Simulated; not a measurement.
H: several calculations on one system

### Vibrations

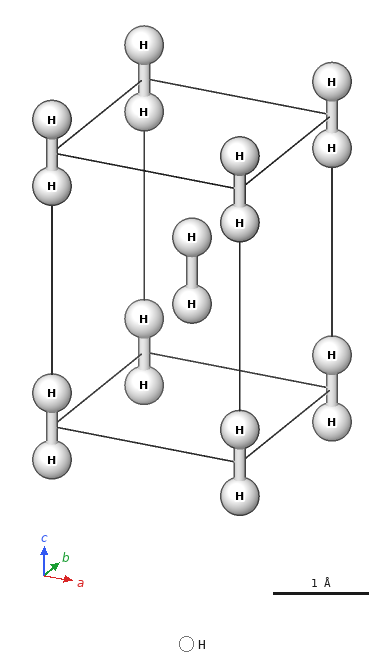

Normal modes of a crystal of H relaxed at 20 GPa, space group I4/mmm (No. 139), at the zone centre. Style: ball-and-stick. Shown: the conventional cell (2 times the calculation's cell), from a free direction. Lengths and directions refer to the drawn axes.

These are results of DFT LDA, scalar-relativistic, plane waves, PAW, not measurements. Set-up: plane-wave cutoff 420 eV; k-point mesh 12 × 12 × 12; occupations fixed; target pressure 20 GPa; no spin polarisation.

Frequencies are those without the non-analytic (LO–TO) term.

Q: List the optical modes.

A: The calculation's cell holds 2 atoms, so there are 3 optical modes, in 2 levels. The optical modes span E_g + A₁g. No level is unstable.

```csv
level,symmetry,frequency (cm⁻¹),activity
1,E_g,357,Raman-active
2,A₁g,4062,Raman-active
```

The displacement patterns (one member of each degenerate set):

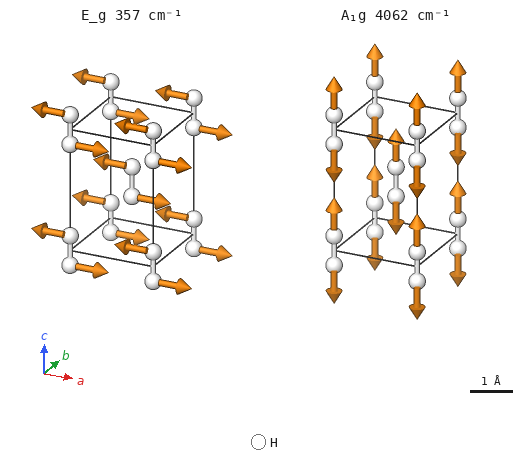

### Vibrations

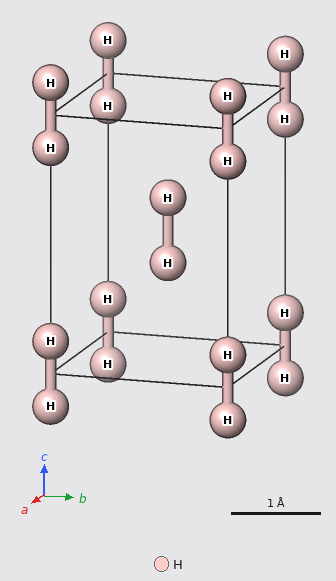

Phonons of a crystal of H relaxed at 30 GPa, at the zone centre. The picture is a ball-and-stick view of the conventional cell (2 times the calculation's cell), seen slightly off an axis. Lengths and directions refer to the drawn axes.

Level of theory: DFT LDA, scalar-relativistic, plane waves, PAW.

Input
```yaml
crystal:
  lattice:
    - [-1.0583759495, 1.0583759495, 1.512707218]
    - [1.0583759495, -1.0583759495, 1.512707218]
    - [1.0583759495, 1.0583759495, -1.512707218]
  atoms:
    - { symbol: H, position: [0.8741900755, 0.8741900755, 0.0] }
    - { symbol: H, position: [0.1258099245, 0.1258099245, 0.0] }
basis:
  ecutwfc: 420
kpoints:
  mp_grid: { grid: [12, 12, 12] }
hamiltonian:
  xc: lda
scf:
  occupations: { method: fixed }
output:
  eigenvalues: true
phonons:
  method: dfpt
  dielectric: true
  rigid_motions: translations
  eigenvectors: true
```

Frequencies are those without the non-analytic (LO–TO) term.

Q: Which optical modes does it have, at what frequencies, and is it stable there?

A: The calculation's cell holds 2 atoms, so there are 3 optical modes, in 2 levels. The optical modes span E_g + A₁g. No level is unstable.

| level | symmetry | frequency (cm⁻¹) | activity |
| --- | --- | --- | --- |
| 1 | E_g | 392 | Raman-active |
| 2 | A₁g | 4053 | Raman-active |

The displacement patterns (one member of each degenerate set):

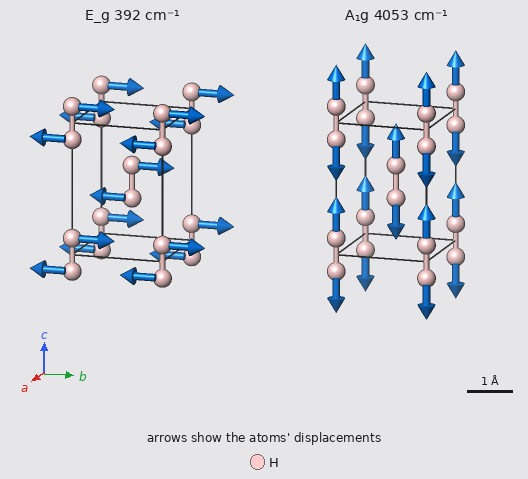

### One mode

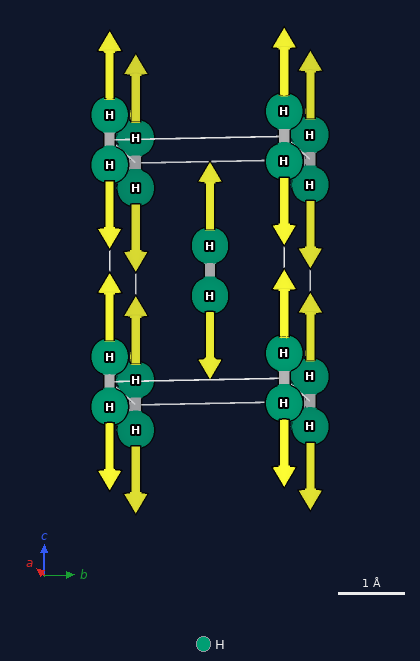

One vibrational mode of a crystal of H relaxed at 1 GPa at the zone centre. The yellow arrows give the relative displacements of the atoms. Style: ball-and-stick. Shown: the conventional cell (2 times the calculation's cell), from a free direction. Lengths and directions refer to the drawn axes.

Level of theory: DFT LDA, scalar-relativistic, plane waves, PAW.

Input file:
```yaml
crystal:
  lattice:
    - [-1.3459611717, 1.3459611717, 1.8610645207]
    - [1.3459611717, -1.3459611717, 1.8610645207]
    - [1.3459611717, 1.3459611717, -1.8610645207]
  atoms:
    - { symbol: H, position: [0.8964787831, 0.8964787831, 0.0] }
    - { symbol: H, position: [0.1035212169, 0.1035212169, 0.0] }
basis:
  ecutwfc: 420
kpoints:
  mp_grid: { grid: [12, 12, 12] }
hamiltonian:
  xc: lda
scf:
  occupations: { method: fixed }
output:
  eigenvalues: true
phonons:
  method: dfpt
  dielectric: true
  rigid_motions: translations
  eigenvectors: true
```

Frequencies are those without the non-analytic (LO–TO) term.

> Describe the mode and give its frequency.

This is the A₁g mode at 4080 cm⁻¹, the highest optical level, Raman-active by symmetry. All motion is along c; atoms of one kind move against one another, with no net shift of their sublattice; of the bonds it mainly stretches H–H.

### Softest mode

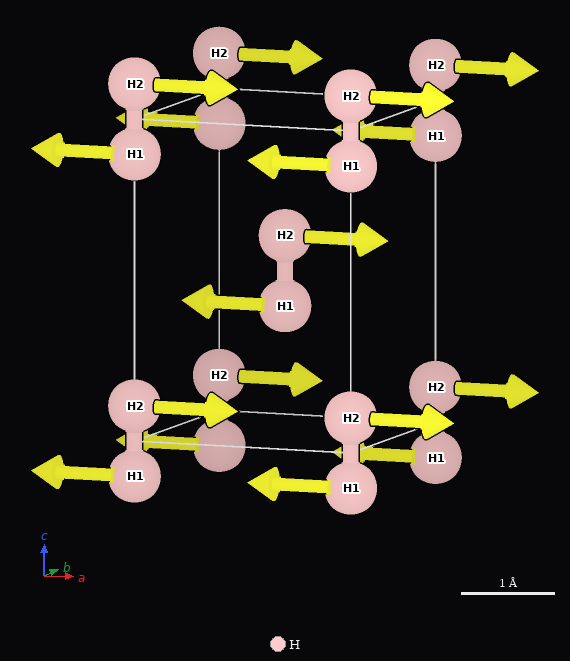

The lowest optical mode of crystalline H relaxed at 4 GPa, space group I4/mmm (No. 139), at the zone centre. The yellow arrows give the relative displacements of the atoms. Style: ball-and-stick. Shown: the conventional cell (2 times the calculation's cell), slightly off an axis. Lengths and directions refer to the drawn axes.

Level of theory: DFT LDA, scalar-relativistic, plane waves, PAW. Settings: plane-wave cutoff 420 eV; k-point mesh 12 × 12 × 12; occupations fixed; target pressure 4 GPa; no spin polarisation.

Frequencies are those without the non-analytic (LO–TO) term.

Is this crystal at a minimum with respect to the drawn distortion?

Answer. Yes: this softest mode has a real frequency, and so have all others here. That speaks for this wave vector alone: the rest of the zone wasn't checked in this run. This is the E_g mode (doubly degenerate; one member of the set is drawn) at 263 cm⁻¹, the lowest optical level, Raman-active by symmetry. All motion is along a; atoms of one kind move against one another, with no net shift of their sublattice; the H–H bond lengths don't change to first order, so for these it is a bending, tilting or sliding motion.

Cost: 4 timed runs behind this (LDA phonon) took 4.7 to 9 s of wall time each, on one thread (processor not recorded). The program was a development build.
